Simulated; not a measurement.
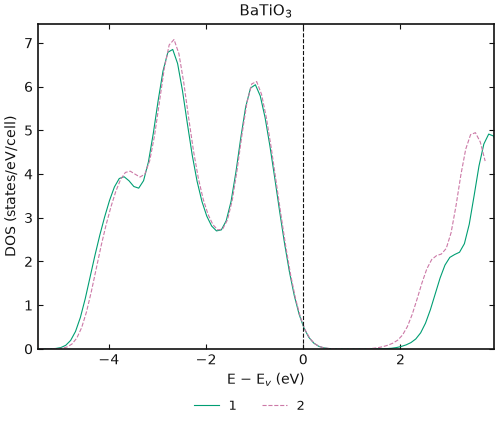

Total densities of states of BaTiO3, space group P4mm, 5 atoms in the cell, relaxed with r2SCAN (a = 3.972 Å, c = 4.113 Å (tetragonal axes)), by two methods on the same cell. The DOS curves are built from the levels of the k mesh with Gaussians 0.55 eV wide, which also blur the band edges; ripples of that width can come from the mesh. Each is counted from its own valence-band top.

### Which curve is which? The methods: r2SCAN, PBE.

1 is r2SCAN; 2 is PBE. r2SCAN gives a gap of 2.23 eV and PBE gives a gap of 1.87 eV.

Settings. r2SCAN: built-in PAW set, no spin polarisation, no spin-orbit coupling, 6×6×6 k mesh, 500 eV cutoff, fixed occupations. PBE: built-in PAW set, no spin polarisation, no spin-orbit coupling, 6×6×6 k mesh, 420 eV cutoff, Fermi-Dirac smearing of 0.02 eV.

Gaps are the smallest over all k points computed. LDA, GGA and most meta-GGA functionals understate gaps. The cell comes from a database of computed structures, and whether it is the stable form of this composition wasn't checked. r2SCAN: the PAW data sets were made with another functional.

Wall times with 5 atoms in the input: PBE band structure, 5.5 s on 4 threads of AMD EPYC (Zen 3); r2SCAN single point, 7.2 s on 2 threads of AMD EPYC 7R13 (Zen 3). This isn't a like-for-like benchmark. The hosts were shared with other jobs. The program was a development build.
